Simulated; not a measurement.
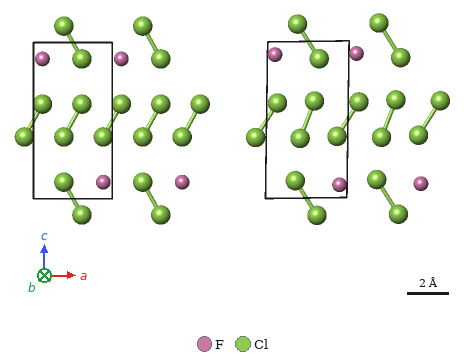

Two geometries of a crystal of Cl₃F (set up in P2/m), drawn at one scale. One is the start of a relaxation, the other its converged end. A ball-and-stick model of the cell of the calculation, repeated 2 × 1 × 1 with one cell outlined, seen along the b axis.

The calculation used an electronic-structure code, DFT PBE+D3(BJ), scalar-relativistic, plane waves, PAW. Set-up: plane-wave cutoff 420 eV; k-point mesh 8 × 6 × 4; occupations gaussian; smearing width 0.02 eV; no spin polarisation; cell and atoms relaxed; force threshold 0.015 eV/Å; at most 60 steps.

Which one is relaxed?

Answer. The right one is the relaxed one. Case: 2 of 8 Cl sites taken by F, cell and atoms relaxed. The energy falls by 147 meV per atom in 14 accepted moves (16 points after the start). Largest force component: 3.2 eV/Å at the start, 0.00089 eV/Å at the end. Pressure: 4.15 GPa at the start and 0.02 GPa at the end. At 2 points the geometry stayed and the basis and grid were re-selected for the new cell (energy shift of 1.6 meV per atom at most each time). The largest moves relative to the cell, 0.20 Å, are those of F atoms. By element the largest moves are F 0.20 Å, Cl 0.16 Å. The drawn cell changes as follows: a 3.936 → 4.064 Å (+3.3 %), b 6.351 → 6.498 Å (+2.3 %), c 7.785 → 7.814 Å (+0.4 %), β 90.0° → 88.4°; the volume changes by +6.0 %. Among the contacts that change: F–F 1.868 → 1.460 Å, Cl–Cl 1.868 → 2.041 Å, Cl–Cl 1.868 → 1.999 Å. New near contacts form: F–F (1.87 → 1.46 Å). The space group stays P2/m (No. 10).

Run time: the PBE+D3(BJ) cell relaxation behind this (8 atoms in its input) took 4.2 min on one thread of Intel Xeon 6975P-C (Granite Rapids), with a peak memory of 0.71 GiB. Command: `dft run input.yaml --threads 1 --pin off --max-ram 2560MiB --backend cpu --events-out ev --progress --plain --runs-dir out`. The host was shared, and the program was a development build.
